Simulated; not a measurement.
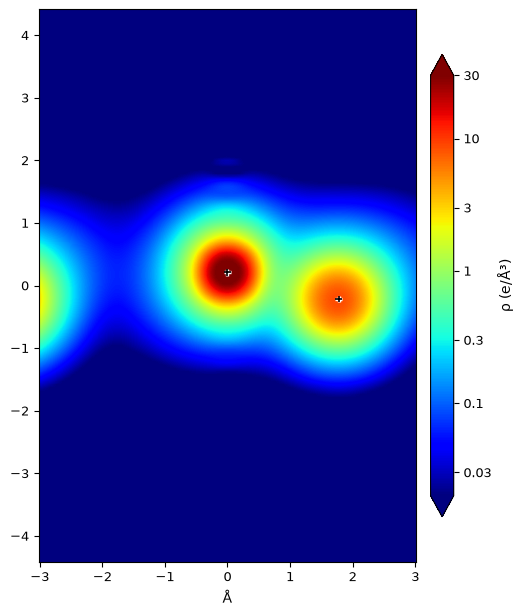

The valence electron density on a plane through atoms (crosses mark nuclei in the plane).

Method: DFT LDA, scalar-relativistic, plane waves, PAW.

Candidates:
A. Ta2Si, a = 6.09 Å, b = 6.09 Å, c = 5.01 Å, α = 90.00°, β = 90.00°, γ = 90.00°. Space group I4/mcm; a structure from a database of computed crystals, not necessarily the ambient phase; PAW files of the earlier set (soft_1).
B. ZnO (slab), a = 3.08 Å, b = 3.08 Å, c = 28.00 Å, α = 90.00°, β = 90.00°, γ = 120.00°. Not relaxed (largest force component 1.2 eV/Å); PAW files of the earlier set (soft_1).

### Which system is this?

Candidate B: ZnO on the (110) plane of the calculation cell, a cut from vacuum to vacuum, which holds Zn and O. Zn–O (1.83 Å): the density is about 0.84 e/Å³ at the midpoint.

Time and hardware: of two timed runs behind this, the shorter took 9.5 s of wall time and the longer 31 s, on 1 to 4 threads of AMD EPYC 7R43 (Zen 3) or Intel Xeon Platinum 8259CL (Skylake/Cascade Lake). Shared hosts; development build.
